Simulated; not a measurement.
## A point defect in SiO2: an electron-density study

Supercell: a = 9.50 Å, b = 9.50 Å, c = 10.06 Å, α = 118.17°, β = 118.17°, γ = 90.00°.

The calculation used DFT PBE, scalar-relativistic, plane waves, PAW.

Core electrons are frozen (PAW), so the maps are meaningful between the atoms, not at the nuclei.

## 1. The defect

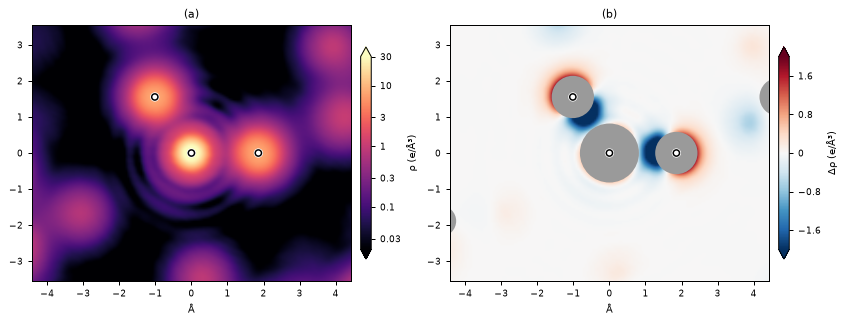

A point defect in SiO2, in a 48-site supercell (relaxed): (a) valence pseudo-density and (b) its difference from the perfect crystal, on a plane through the defect site (centre) and two of its neighbours; periodic copies of the defect may show near the edges. Circles mark nuclei; grey discs cover the cores in (b).

Host space group I-42d; k mesh 2×2×2, Gaussian smearing of 0.05 eV; spin-polarised. Periodic copies of the defect are only 9.5 Å apart, so its states may overlap. The defect started at one place with small seeded moments; other sites and spin states weren't tried.

Question: Which defect is it: Zn on a silicon site, interstitial H or interstitial Li?

Answer: Zn on a silicon site: the site holds an atom whose density differs from that of its host twins. Counted by group (filled d shells left out), the cell holds 2 valence electrons fewer than the perfect one.

## 2. Spin

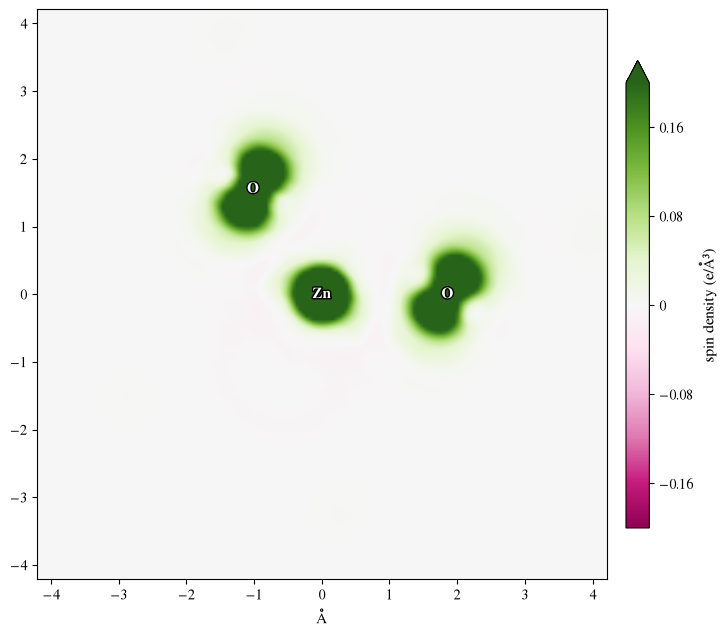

Zn on a silicon site in SiO2 (48-site supercell, relaxed). Spin density (up less down): a map on a plane through the defect site (centre) and two of its neighbours; periodic copies of the defect may show near the edges.

Question: What does the spin density show?

Answer: The supercell carries 2.0 μB. The unpaired spin is localised: over 95 % of it stands above the even share that like atoms far from the site hold, and about 85 % lies on the five atoms within 1.9 Å of the site, out of 48. The largest shares are on two O atoms 1.9 Å from the site (40 % together), two O atoms 1.9 Å from the site (30 % together) and the Zn atom at the site (10 %). Shares are sums over atomic cells sized by the Bader volumes. Semilocal functionals spread out holes in oxides and halides, where they can trap themselves on one or two anions.

## 3. States near the Fermi level

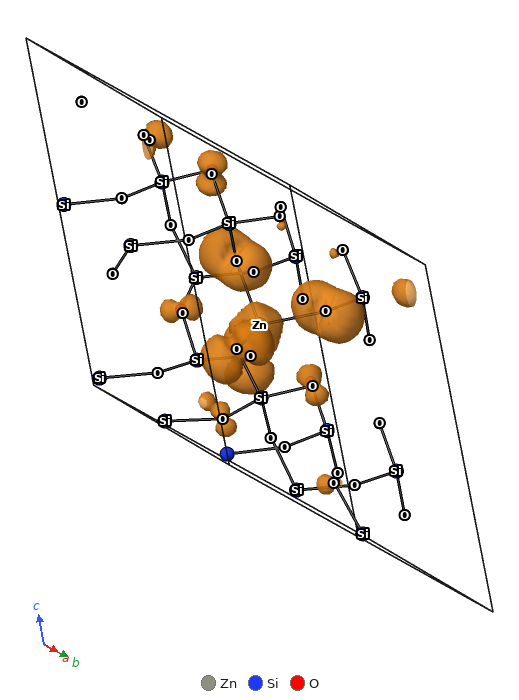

*Zn on a silicon site in SiO2 (48-site supercell, relaxed). Density of the Kohn–Sham states between +0.10 and +0.22 eV from the Fermi level (set midway between the highest filled and lowest empty level), scaled to one electron: orange surface at 0.015 1/Å³, in the supercell (defect at the centre) seen slightly off an axis.*

Question: Describe this state.

Answer: The summed density of these states is localised: over 95 % of it stands above the even share that like atoms far from the site hold, and about 80 % lies on the five atoms within 1.9 Å of the site, out of 48. The largest shares are on two O atoms 1.9 Å from the site (40 % together), two O atoms 1.9 Å from the site (30 % together) and the Zn atom at the site (10 %).
- Shares are sums over atomic cells sized by the Bader volumes.
- Projected on a minimal set of atomic orbitals, a measure other than the cells, its character is O 2p (90 %) and Zn 3d (10 %).
- The window holds 2 spin-orbitals, empty, all of one spin.
- The perfect supercell's gap on this k mesh is 6.0 eV (semilocal functionals narrow gaps, and a coarse mesh can miss the band edges).

## 4. Changing the charge

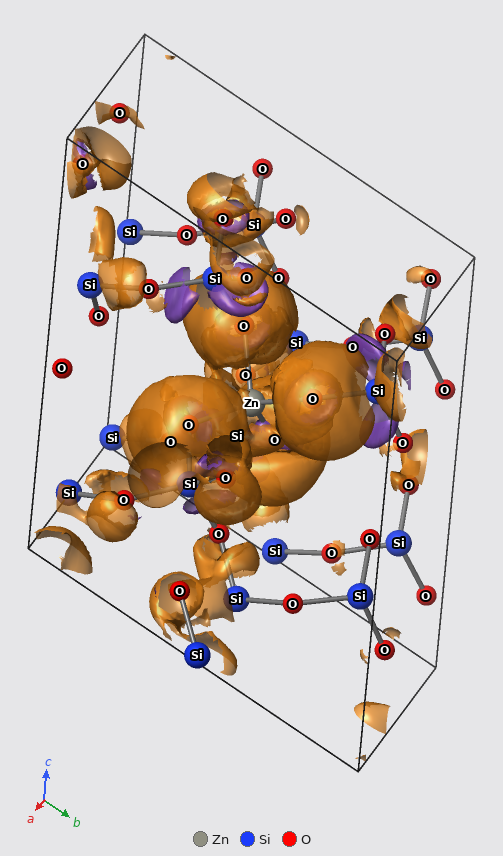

Zn on a silicon site in SiO2 (48-site supercell, charge −1 at the neutral defect's positions). Change of density from the neutral defect, for each electron added, positive where density is gained: orange surfaces at +0.004 and purple ones at −0.004 1/Å³, in the supercell (defect at the centre) seen slightly off an axis (the regions close to the nuclei are left out). Cores are masked to 0.8 Å (Zn), 0.8 Å (Si) and 0.6 Å (O).

Host space group I-42d; k mesh 2×2×2, Gaussian smearing of 0.05 eV; spin-polarised; the charge is compensated by a uniform background, with no correction for the cell's size. Periodic copies of the defect are only 9.5 Å apart, so its states may overlap. The defect started at one place with small seeded moments; other sites and spin states weren't tried.

Question: Where does the charge come from or go?

Answer: The map is the change of the whole density, so it holds the host's screening as well as the carrier: about 65 % of it stands above the even share that like atoms far from the site hold, and about 50 % lies on the five atoms within 1.9 Å of the site, out of 48. The largest shares are on four O atoms 1.9 Å from the site (50 % together).
- Shares are sums over atomic cells sized by the Bader volumes.
- The moment goes from 2.0 to 1.0 μB.
- The moment changes by about one μB, so the electron added is of one spin; this alone doesn't say whether it belongs to the defect or to a host band.

Run times: 2.9 min (neutral defect), 5.5 s (perfect supercell), 36 s (state densities) and 3 min (charged defect), on 4 threads of Arm Neoverse V2, with other jobs on the host.
